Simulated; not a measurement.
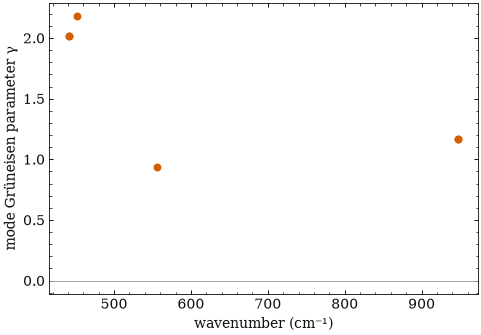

Plotted: mode Grüneisen parameters against frequency.

Method: mode Grüneisen parameters, minus d ln(frequency) over d ln(volume), from cells at 0.98 and 1.02 times the rest volume with shape and atoms relaxed, modes matched by rank; plane waves with PAW datasets, Γ-centred k mesh. Level: LDA, no spin polarisation.

For which of these solids was it computed?
A. TiRh, P4/mmm (No. 123), 14.1 Å³/atom
B. CrB₂, P6/mmm (No. 191), 7.2 Å³/atom
C. Cu₃Pd, Pm-3m (No. 221), 11.8 Å³/atom

Answer. B, CrB₂: modes from 441.3 to 947.6 cm⁻¹. The others give: TiRh, modes from 187.9 to 203.0 cm⁻¹; Cu₃Pd, modes from 155.0 to 260.0 cm⁻¹.

For CrB₂, limits of the calculation: metal sensitive to the k mesh; no spin polarisation, a magnetic state may lie lower.

For Cu₃Pd, limits of the calculation: metal sensitive to the k mesh.

For TiRh, limits of the calculation: bands taken in; metal sensitive to the k mesh.

Run times: 18 timed runs behind this took 8.2 s to 6.6 min of wall time each (median 68 s), on one thread of various Arm Neoverse processors. The hosts were shared, and the program was a development build.
